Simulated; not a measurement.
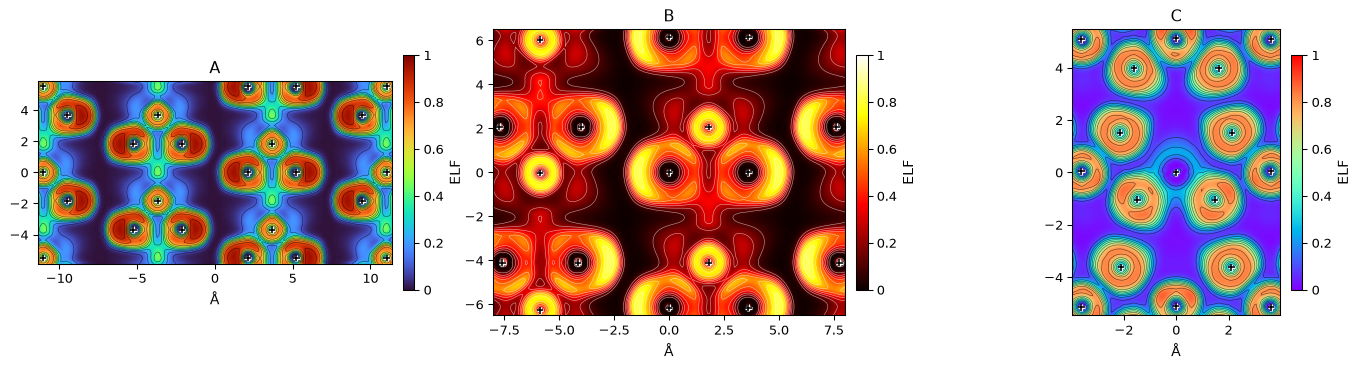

The electron localisation function of 3 systems, each on a plane through atoms (crosses mark nuclei in the plane).

Theory: DFT PBE, scalar-relativistic, plane waves, PAW.

System 1: Zr7GeO16 (cell charge −1, with a compensating background) (cell with a defect), the (101̄) plane of the calculation cell. Spin-polarised.

```yaml
crystal:
  lattice:
    - [-5.11583, -5.11583, 0.00000]
    - [-5.11583, 0.00000, -5.11583]
    - [0.00000, -5.11583, -5.11583]
  atoms:
    - { symbol: Ge, position: [0.50196, 0.49699, 0.00070] }
    - { symbol: Zr, position: [0.99873, 0.50063, 0.00346] }
    - { symbol: Zr, position: [0.50543, 0.99367, 0.00393] }
    - { symbol: Zr, position: [0.99875, 0.99374, 0.00361] }
    - { symbol: Zr, position: [0.50499, 0.50062, 0.49740] }
    - { symbol: Zr, position: [0.99828, 0.50072, 0.49712] }
    - { symbol: Zr, position: [0.50489, 0.99382, 0.49752] }
    - { symbol: Zr, position: [0.00170, 0.99754, 0.50008] }
    - { symbol: O, position: [0.39989, 0.39528, 0.30769] }
    - { symbol: O, position: [0.88878, 0.33291, 0.38943] }
    - { symbol: O, position: [0.33728, 0.88431, 0.38888] }
    - { symbol: O, position: [0.89082, 0.88563, 0.38744] }
    - { symbol: O, position: [0.40022, 0.39476, 0.89758] }
    - { symbol: O, position: [0.80897, 0.39370, 0.89874] }
    - { symbol: O, position: [0.39859, 0.80410, 0.89913] }
    - { symbol: O, position: [0.89030, 0.88633, 0.83579] }
    - { symbol: O, position: [0.14736, 0.14253, 0.06466] }
    - { symbol: O, position: [0.64954, 0.05353, 0.14861] }
    - { symbol: O, position: [0.05845, 0.64469, 0.14847] }
    - { symbol: O, position: [0.64984, 0.64504, 0.14823] }
    - { symbol: O, position: [0.14714, 0.14286, 0.64549] }
    - { symbol: O, position: [0.56597, 0.14225, 0.64601] }
    - { symbol: O, position: [0.14688, 0.56125, 0.64578] }
    - { symbol: O, position: [0.64963, 0.64499, 0.55748] }
```

System 2: MoS2, the (110) plane of the conventional cell. Space group R3m; computed without spin polarisation.

System 3: NbTe16Mo7 (cell with a defect), the (110) plane of the calculation cell. The program warned that a starting moment wasn't kept; spin-polarised, but the moments vanished.

**Match each panel to its system.**

Panel A is system 2, MoS2: the plane holds Mo and S. Mo–S (2.41 Å): the ELF peaks at about 0.85 in the valence shell of S, 0.8 Å from its nucleus, and is about 0.45 at the midpoint. Panel B is system 3, NbTe16Mo7: the plane holds Te, Nb and Mo. Te–Mo (2.74 Å): the ELF peaks at about 0.65 in the valence shell of Te, 1.2 Å from its nucleus, and is about 0.55 at the midpoint. Panel C is system 1, Zr7GeO16: the plane holds Ge, Zr and O. Ge–O (1.81 Å): the ELF peaks at about 0.80 in the valence shell of O, 0.6 Å from its nucleus, and is about 0.55 at the midpoint.

Wall-clock times: PBE cell relaxation (3 atoms), 37 s on 8 threads; PBE relaxation (2 runs, 24 atoms), 32 s to 9.9 min each on 4 threads. They ran on various AMD EPYC and Intel Xeon processors. Launch command of the longest: `dft run input.yaml --threads 4 --pin off --max-ram 10240MiB --backend cpu --events-out ev --progress --plain --runs-dir out`. Each time covers all that its run computed. The hosts were shared, and the program was a development build.
